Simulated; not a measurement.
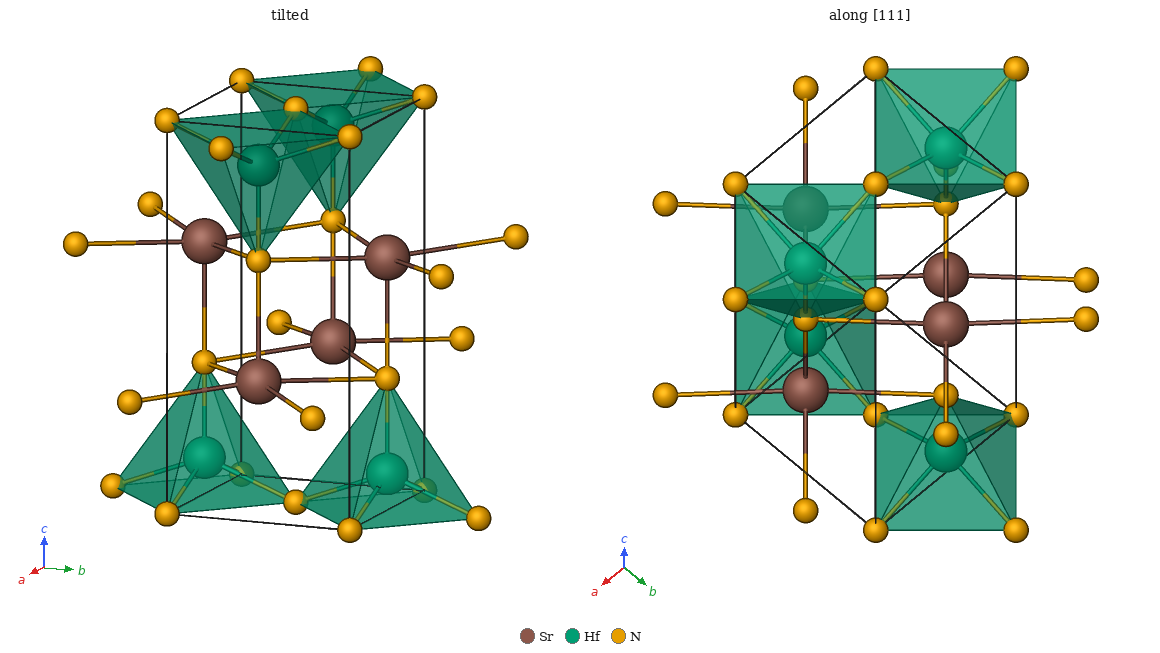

The structure above is drawn in polyhedral style and viewed slightly off an axis and along [111]. Atoms at the boundary of the conventional unit cell (the box) are drawn once for each face, edge or corner they touch. A few atoms beyond the faces are included. Cell: a = 4.027 Å, b = 4.027 Å, c = 8.220 Å, α = 90.00°, β = 90.00°, γ = 90.00°.

- The solid is SrHfN₂.
- Its lattice is primitive tetragonal, its space group P4/nmm (No. 129).
- Cell content 2 Sr, 2 Hf, 4 N; Z = 2.
- The coordination shell of Sr holds five N in a distorted square pyramidal arrangement at about 2.5 to 2.9 Å. Each Hf has five N at about 2.0 to 2.2 Å. N takes two kinds of site: 2a with four Hf at about 2.2 Å; 2c with five Sr and one Hf in a distorted octahedral arrangement (about 2.5 to 2.9 Å to Sr, 2.0 Å to Hf). Some metal-metal contacts may not be counted.
- With all bonds counted the structure is a three-dimensional framework. Leaving out the bonds to Sr, what remains is HfN2 layers parallel to (001).

Its origin is a structure listed in the Materials Project. This is the structure after a relaxation with the program, DFT r2SCAN, scalar-relativistic, plane waves, PAW.

Cost: the r2SCAN cell relaxation behind this (8 atoms in its input) took 3.5 min of wall time on one thread of Arm Neoverse V2, with a peak memory of 0.81 GiB. The command was `dft run input.yaml --threads 1 --pin off --max-ram 2560MiB --backend cpu --events-out ev --progress --plain --runs-dir out`. The host was shared, so the time is rough. The program was a development build.
